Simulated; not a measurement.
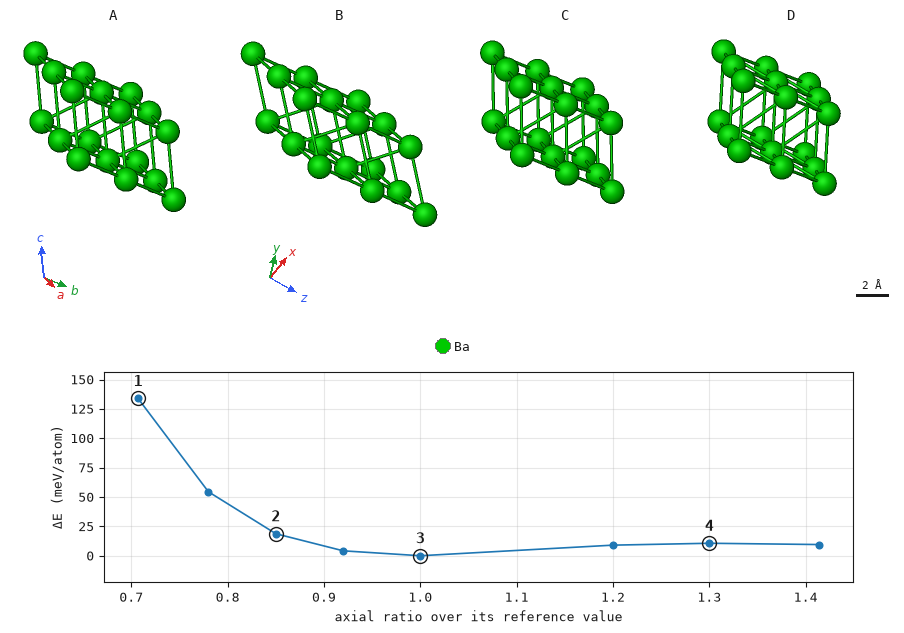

Energy scan for a crystal of Ba (Im-3m), in which the ratio of the cell's length along z to its lengths across, counted as 1 for the reference, is changed at fixed volume (a tetragonal or Bain path), with the atoms kept at their fractional coordinates. x, y and z are the Cartesian axes of the input. The frames are shuffled; the numbered points of the plot belong to them. Style: ball-and-stick. Shown: the cell of the calculation, repeated 2 × 2 × 1 with one cell outlined, slightly off an axis.

Computed with DFT LDA, scalar-relativistic, plane waves, PAW. Settings: plane-wave cutoff 420 eV; k-point mesh 16 × 16 × 16; occupations gaussian; smearing width 0.15 eV; no spin polarisation. Energies (free energies at the smearing named) are counted from the cell as listed in its source, which wasn't relaxed.

Question: Which frame belongs to which numbered point?

Answer: Point 1 is frame D (the relative ratio 0.707, 133.9 meV/atom); 2 is frame C (the relative ratio 0.85, 18.7 meV/atom); 3 is frame A (the relative ratio 1.00, 0.0 meV/atom); 4 is frame B (the relative ratio 1.30, 10.6 meV/atom). Of the computed points the lowest is at the relative ratio 1.00, 0.0 meV/atom. At the ends of the scan the energy is 133.9 meV/atom (0.707) and 9.5 meV/atom (1.414). The unrelaxed reference is under a pressure of −1.2 GPa. The distortion takes the space group from Im-3m to I4/mmm. At the relative ratio 1.414 the cell of the drawing goes a 4.330 → 4.454 Å, b 4.330 → 4.454 Å, c 4.330 → 4.454 Å, α 109.5° → 120.0°, β 109.5° → 120.0°, γ 109.5° → 90.0°.

Time and hardware: 8 of the runs behind this (LDA single point) needed 1.9 to 4.8 s of wall time each (median 4.5 s), on one thread (processor not recorded). The program was a development build.
